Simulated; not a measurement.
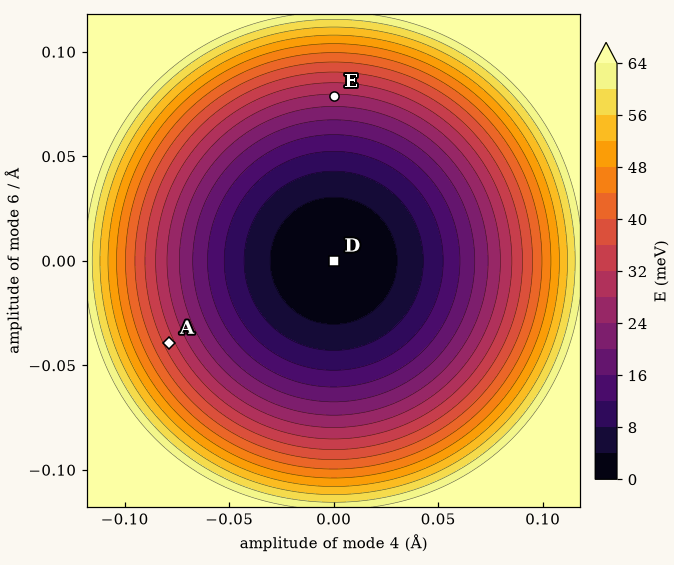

HfB (Fm-3m, No. 225; 2 atoms in the cell). The energy is mapped over two normal modes frozen in (zone-centre modes of the 2-atom cell of this scan). Coordinates scanned: (1) amplitude of mode 4 (453 cm⁻¹), largest displacement; (2) amplitude of mode 6 (453 cm⁻¹), largest displacement. Nothing is relaxed (the cell and all other modes fixed). The scan uses a 7 × 7 grid; 10 points were computed and 39 follow by symmetry. Points are written as (first, second). Energies: meV per cell, counted from the lowest grid point. Theory: DFT PBE, scalar-relativistic, plane waves, PAW. Settings: cutoff 520 eV, k-mesh 16×16×16, gaussian smearing 0.15 eV, no spin polarisation.

The picture shows filled contours, one colour for all values above the top of the scale, lettered points. Between grid points the surface is interpolated.

### Is A the lowest point of the computed grid?

No. A lies 34 meV above the lowest grid point, which is at (0.000 Å, 0.000 Å).

### Rank the lettered points by energy, lowest first.

D (0 meV), E (27 meV), A (34 meV).

Cost: the run behind this (2 atoms in its input) took 7.7 min (wall time) on one thread of Arm Neoverse V1. Launch command: `dft run input.yaml --threads 1 --pin off --max-ram 2048MiB --backend cpu --events-out ev --progress --plain --runs-dir out`. The host was shared, so the time is rough. The program was a development build.
